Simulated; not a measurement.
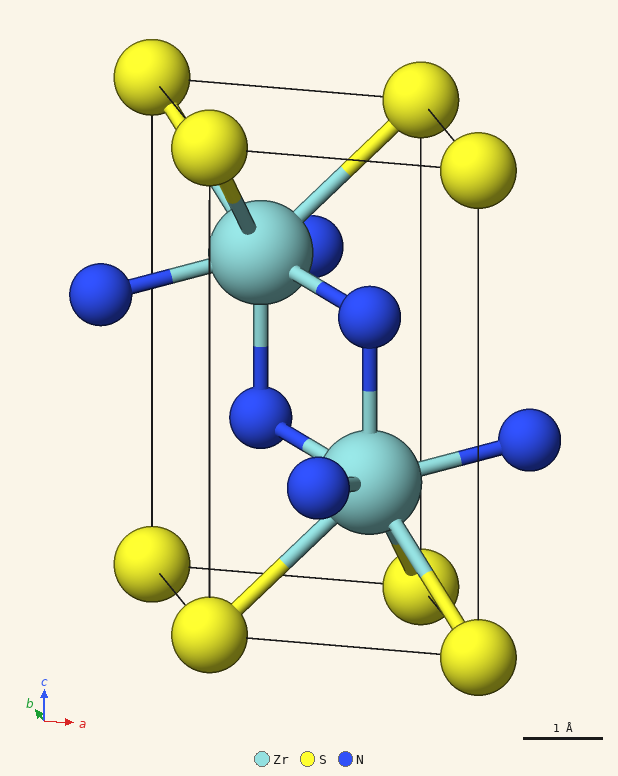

Drawn in the ball-and-stick manner and seen slightly off an axis. One conventional unit cell is framed, with atoms on its boundary repeated. A few atoms beyond the faces are included.

Zr$_{2}$SN$_{2}$, space group P-3m1 (No. 164), a = 3.63 Å, b = 3.63 Å, c = 6.45 Å, α = 90.00°, β = 90.00°, γ = 120.00°.

The numbers come from DFT PBE, scalar-relativistic, plane waves, PAW, using an energy cutoff of 420 eV, a 12×12×6 grid in reciprocal space, Gaussian smearing of 0.02 eV, no spin polarisation.

What is the electronic character?

A semiconductor at this level, with a gap of 0.60 eV on the k-mesh (the true edges may lie between mesh points, so the gap can be somewhat smaller).

The model was built from a structure as deposited in the Crystallography Open Database. What is shown is the relaxed result from DFT PBE, scalar-relativistic, plane waves, PAW.

Timing: a run of the PBE cell relaxation behind this (5 atoms in its input) needed 35 s (wall time) on one thread (processor not recorded). The program was a development build.
